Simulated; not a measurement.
# What a change does: single-point calculation on CdTe

System: CdTe (2 atoms in the cell).
Method of the first run: DFT PBEsol, scalar-relativistic, plane waves, PAW, no spin polarisation.

The structure derives from an entry of the Crystallography Open Database. Text and figures count atoms from 1; the logs count them from 0 in places.

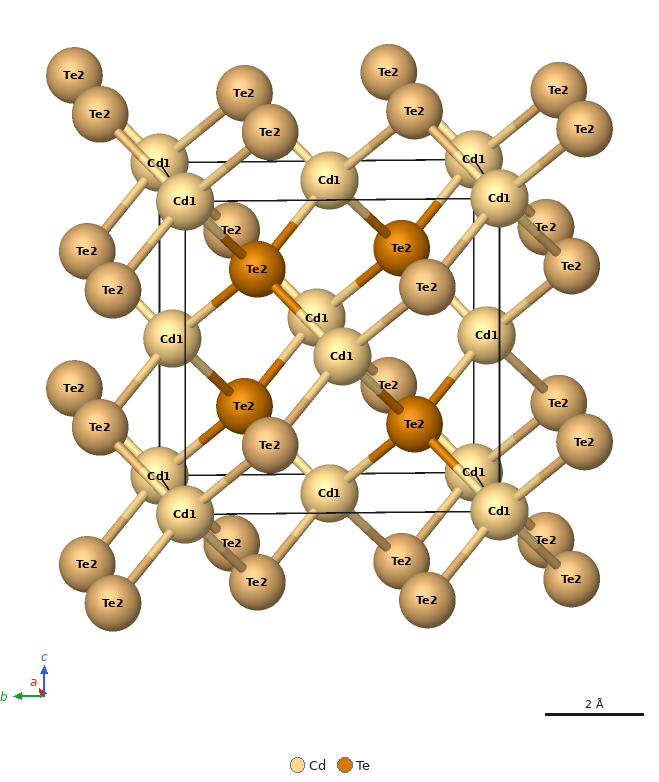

Figure 1. The structure as given in the input (ball-and-stick view of the cell 4 times as large as that of the calculation, set on its symmetry axes, seen at an oblique angle; neighbours outside the cell are drawn fainter; atoms are numbered from 1 in the order of the input).

Input, the first run:
```yaml
crystal:
  lattice:
    - [0.0, 3.2228945519, 3.2228945519]
    - [3.2228945519, 0.0, 3.2228945519]
    - [3.2228945519, 3.2228945519, 0.0]
  atoms:
    - { symbol: Cd, position: [0.0, 0.0, 0.0] }
    - { symbol: Te, position: [0.75, 0.75, 0.75] }
basis:
  ecutwfc: 420
kpoints:
  mp_grid: { grid: [8, 8, 8] }
hamiltonian:
  xc: pbesol
scf:
  occupations: { method: fixed }
output:
  forces: true
  stress: true
  eigenvalues: true
```

Launched with:
```bash
dft run input.yaml --threads 1 --pin off --max-ram 3072MiB --backend cpu --events-out ev --progress --plain --runs-dir out
```

Hardware: 1 thread of AMD EPYC (Zen 5), 64 GiB of memory available, shared host.

Output, shortened to warnings, some set-up lines, iterations and results (the first run):
```
Basis set: ecut = 420 eV, 1363 PW (Γ), exchange–correlation on 64×64×64 points (8 copies of the dense FFT grid, shifted against one another)
Symmetry: 24 space group operations
k-points: 29 of 512 (time reversal used)
Initial density: superposition of atomic densities (neutral atoms: chi_scale 0, normalization atom), corrected by the library's trained network
[...]
SCF iter   1: F=—  HF=-15086.343464 eV  |F-HF|=—  |Δ(HF+E_count)|=         —  Δρ=3.90e-3  dr2=1.32e-2  ethr=1.77e-3  ⟨swp⟩=4.8  Hψ=2470  notcnv=0  defer=52
SCF iter   2: F=—  HF=-15086.339220 eV  |F-HF|=—  |Δ(HF+E_count)|=   4.24e-3  Δρ=9.16e-4  dr2=3.14e-4  ethr=3.68e-5  ⟨swp⟩=3.1  Hψ=1266  notcnv=0  defer=53
SCF iter   3: F=—  HF=-15086.339422 eV  |F-HF|=—  |Δ(HF+E_count)|=   2.02e-4  Δρ=4.29e-4  dr2=7.85e-5  ethr=8.71e-7  ⟨swp⟩=2.8  Hψ=941  notcnv=0  defer=53
SCF iter   4: F=—  HF=-15086.339497 eV  |F-HF|=—  |Δ(HF+E_count)|=   7.58e-5  Δρ=2.04e-4  dr2=3.07e-5  ethr=2.18e-7  ⟨swp⟩=2.5  Hψ=1080  notcnv=0  defer=46
SCF iter   5: F=—  HF=-15086.339488 eV  |F-HF|=—  |Δ(HF+E_count)|=   9.41e-6  Δρ=2.58e-5  dr2=2.43e-7  ethr=8.53e-8  ⟨swp⟩=2.1  Hψ=900  notcnv=0  defer=49
SCF iter   6: F=-15086.339488 eV  HF=-15086.339488 eV  |F-HF|=1.34e-7  |Δ(HF+E_count)|=   2.57e-7  Δρ=1.49e-5  dr2=8.74e-8  ethr=2.78e-10  ⟨swp⟩=8.6  Hψ=3503  notcnv=0
SCF 1 converged in 6 iterations: F = -15086.339488 eV  dr2 = 8.74e-8
SCF converged after 6 iterations
Free energy (F): -15086.339488 eV
Harris-Foulkes:  -15086.339488 eV  (|F-HF|=1.34e-7)
Internal energy: -15086.339488 eV  (E = F + TS)
E sigma→0 (E₀):  -15086.339488 eV
Fermi energy:    7.553948 eV
--- Per-component energies (eV) ---
  E_band       = -786.835670
  E_kinetic    = 686.152242
  E_local      = -5386.882649  (includes V_loc(G=0)·N_el)
  E_nonlocal   = -271.224916
  E_hartree    = 2715.385441
  E_xc         = -298.851519
  E_vxc        = -325.274387  (∫ρ·V_xc dr)
  E_paw        = -8598.847420  (= ΣΔE_a)
  E_vpaw       = -920.365583  (= ΣTr[D̂ρ^β])
  E_aug_tail   = -0.000165  (compensation charges beyond the density's cutoff)
  E_ewald      = -3932.787277
  E_core_change = 0.716775  (= ΣΔE_core)
  E_smearing   = -0.000000  (= −TS)
  E_closure    = 0.000000  (closes the sum)
  Σ components = -15086.339488   (vs F -15086.339488, Δ=0.00e0)
--- Forces (eV/Å), atoms counted from 1 ---
  atom   1  Cd    -0.00000000     0.00000000    -0.00000000
  atom   2  Te     0.00000000     0.00000000     0.00000000
  max |Σ_I F_I| component: 1.53e-16 eV/Å
--- Stress (GPa, compression-positive) ---
        0.875022      -0.000000      -0.000000
       -0.000000       0.875022       0.000000
       -0.000000       0.000000       0.875022
  P = ⅓ Tr σ = 0.8750 GPa (8.750 kbar)
```

The input of the second run differs as follows (lines with − go, lines with + come):
```diff
-    - [0.0, 3.2228945519, 3.2228945519]
-    - [3.2228945519, 0.0, 3.2228945519]
-    - [3.2228945519, 3.2228945519, 0.0]
+    - [0.0, 3.1424614133, 3.1424614133]
+    - [3.1424614133, 0.0, 3.1424614133]
+    - [3.1424614133, 3.1424614133, 0.0]
-  ecutwfc: 420
+  ecutwfc: "44.1 Ry"
+accuracy: medium
```

Predict how the results change.

With the same functional and potentials, the second run lies 41.3 meV per atom higher (other lines of the input change too). The gap on the mesh goes from 0.71 to 0.93 eV. The pressure goes from 0.88 to 4.99 GPa. The volume per atom goes from 33.48 to 31.03 Å³. The number of SCF iterations is the same. The plane waves at Γ go from 1363 to 2085.

Output, shortened to warnings, some set-up lines, iterations and results (the second run):
```
Basis set: ecut = 600.0110667240353 eV, 2085 PW (Γ), exchange–correlation on 72×72×72 points (8 copies of the dense FFT grid, shifted against one another)
Symmetry: 24 space group operations
k-points: 29 of 512 (time reversal used)
Initial density: superposition of atomic densities (neutral atoms: chi_scale 0, normalization atom), corrected by the library's trained network
[...]
SCF iter   1: F=—  HF=-15086.260801 eV  |F-HF|=—  |Δ(HF+E_count)|=         —  Δρ=3.96e-3  dr2=1.14e-2  ethr=1.77e-3  ⟨swp⟩=5.0  Hψ=2506  notcnv=0  defer=54
SCF iter   2: F=—  HF=-15086.256772 eV  |F-HF|=—  |Δ(HF+E_count)|=   4.03e-3  Δρ=9.44e-4  dr2=3.34e-4  ethr=3.16e-5  ⟨swp⟩=4.0  Hψ=1556  notcnv=0  defer=53
SCF iter   3: F=—  HF=-15086.256897 eV  |F-HF|=—  |Δ(HF+E_count)|=   1.25e-4  Δρ=4.48e-4  dr2=8.07e-5  ethr=9.28e-7  ⟨swp⟩=2.0  Hψ=930  notcnv=0  defer=53
SCF iter   4: F=—  HF=-15086.256941 eV  |F-HF|=—  |Δ(HF+E_count)|=   4.41e-5  Δρ=1.92e-4  dr2=1.99e-5  ethr=2.24e-7  ⟨swp⟩=2.0  Hψ=902  notcnv=0  defer=42
SCF iter   5: F=—  HF=-15086.256942 eV  |F-HF|=—  |Δ(HF+E_count)|=   4.31e-7  Δρ=1.91e-5  dr2=1.40e-7  ethr=5.52e-8  ⟨swp⟩=2.0  Hψ=899  notcnv=0  defer=49
SCF iter   6: F=-15086.256942 eV  HF=-15086.256942 eV  |F-HF|=1.24e-10  |Δ(HF+E_count)|=   1.43e-7  Δρ=3.22e-6  dr2=4.60e-9  ethr=2.78e-10  ⟨swp⟩=8.7  Hψ=3342  notcnv=0
SCF 1 converged in 6 iterations: F = -15086.256942 eV  dr2 = 4.60e-9
SCF converged after 6 iterations
Free energy (F): -15086.256942 eV
Harris-Foulkes:  -15086.256942 eV  (|F-HF|=1.24e-10)
Internal energy: -15086.256942 eV  (E = F + TS)
E sigma→0 (E₀):  -15086.256942 eV
Fermi energy:    8.698803 eV
--- Per-component energies (eV) ---
  E_band       = -754.294087
  E_kinetic    = 688.090798
  E_local      = -5218.995059  (includes V_loc(G=0)·N_el)
  E_nonlocal   = -271.403347
  E_hartree    = 2647.325438
  E_xc         = -299.939891
  E_vxc        = -326.731619  (∫ρ·V_xc dr)
  E_paw        = -8598.602443  (= ΣΔE_a)
  E_vpaw       = -919.910003  (= ΣTr[D̂ρ^β])
  E_aug_tail   = 0.000056  (compensation charges beyond the density's cutoff)
  E_ewald      = -4033.449269
  E_core_change = 0.716775  (= ΣΔE_core)
  E_smearing   = -0.000000  (= −TS)
  E_closure    = -0.000000  (closes the sum)
  Σ components = -15086.256942   (vs F -15086.256942, Δ=0.00e0)
--- Forces (eV/Å), atoms counted from 1 ---
  atom   1  Cd    -0.00000000     0.00000000    -0.00000000
  atom   2  Te     0.00000000    -0.00000000     0.00000000
  max |Σ_I F_I| component: 9.48e-17 eV/Å
--- Stress (GPa, compression-positive) ---
        4.992423      -0.000000      -0.000000
       -0.000000       4.992423       0.000000
       -0.000000       0.000000       4.992423
  P = ⅓ Tr σ = 4.9924 GPa (49.924 kbar)
```

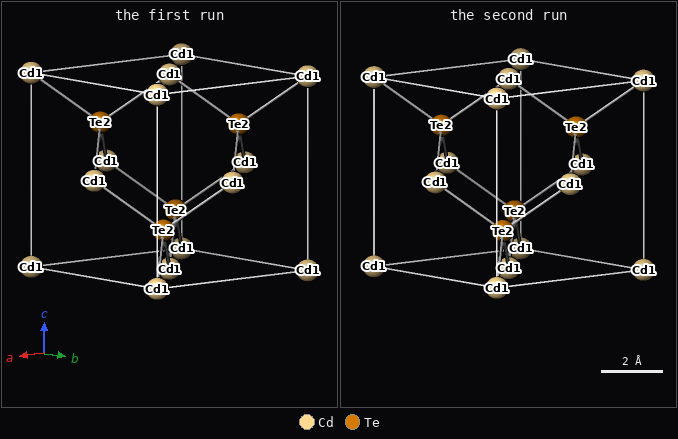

Figure 2. The two input geometries at one scale (ball-and-stick view of the cell 4 times as large as that of the calculation, set on its symmetry axes, seen at an oblique angle). The atoms keep their places relative to the cell (all moves are under 0.005 Å). The drawn cell changes as follows: a = b = c 6.446 → 6.285 Å (−2.5 %); the volume changes by −7.3 %. Among the contacts that change: Cd1–Te2 2.791 → 2.721 Å.

The two runs side by side:

| quantity | the first run | the second run |
| --- | --- | --- |
| outcome | converged | converged |
| free energy per atom (eV) | −7543.1697 | −7543.1285 |
| gap on the mesh (eV) | 0.71 | 0.93 |
| pressure (GPa) | 0.88 | 4.99 |
| volume per atom (Å³) | 33.48 | 31.03 |
| largest force (eV/Å) | 0.000 | 0.000 |
| SCF iterations | 6 | 6 |
| irreducible k-points | 29 | 29 |
| plane waves at Γ | 1363 | 2085 |
| wall time (shared host) | 1.3 s | 1.7 s |
